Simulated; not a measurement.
System: InSe, space group R3m (No. 160), 4 atoms in the primitive cell, relaxed with r2SCAN+rVV10; a = 4.021 Å, c = 25.232 Å (hexagonal axes). Starting point: r2SCAN, built-in PAW set, no spin polarisation, no spin-orbit coupling, 6×6×6 k mesh, 500 eV cutoff, fixed occupations. Many-body step: G0W0 with empty bands 351, screening cutoff 120 eV and frequency treatment contour deformation.

In r2SCAN the smallest gap over these k points is 0.82 eV, with direct gaps of 0.82 eV at Z, 3.08 eV at F and 3.21 eV at L.

### What does G0W0 give?

Over the k points that were corrected, the smallest gap goes from 0.82 eV in r2SCAN (direct at Z) to 1.34 eV in G0W0 (direct at Z), a change of +0.52 eV (+63 %). Counted from the valence top, the lowest empty level moves by +0.52 eV at Z, +0.55 eV at F and +0.48 eV at L; over the 12 points that were corrected the shifts run from +0.46 to +0.64 eV: a spread of 0.18 eV on a mean of 0.55 eV, so one scissor shift describes this level only roughly. The top filled level also moves against the valence top, by −0.12 eV at (0.17, −0.50, −0.17). The quasiparticle weight (renormalisation factor) lies between 0.76 and 0.80 for the top filled and first empty levels.

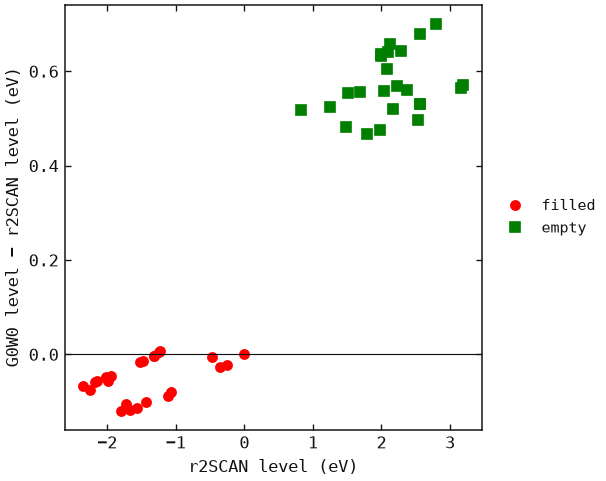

Change of each level from r2SCAN to G0W0 against its r2SCAN energy, both sets counted from their own valence top.

| k point | r2SCAN direct gap (eV) | G0W0 direct gap (eV) |
| --- | --- | --- |
| Z | 0.82 | 1.34 |
| F | 3.08 | 3.75 |
| L | 3.21 | 3.80 |

The filled d shell of In makes such GW gaps lie low. The GW screening of so narrow a gap isn't settled on this k mesh. Spin-orbit coupling is left out, which matters for In and Se. The k mesh is thin for GW. The PAW data sets were made with another functional. The cell comes from a database of computed structures, and whether it is the stable form of this composition wasn't checked. Bands, cutoffs and mesh are finite, so these values aren't at the basis limit.

The run behind this (4 atoms in its input) needed 2.1 min of wall time on one NVIDIA H100 GPU, with 4 threads of AMD EPYC 7R13 (Zen 3). The host was shared with other jobs. The program was a development build.
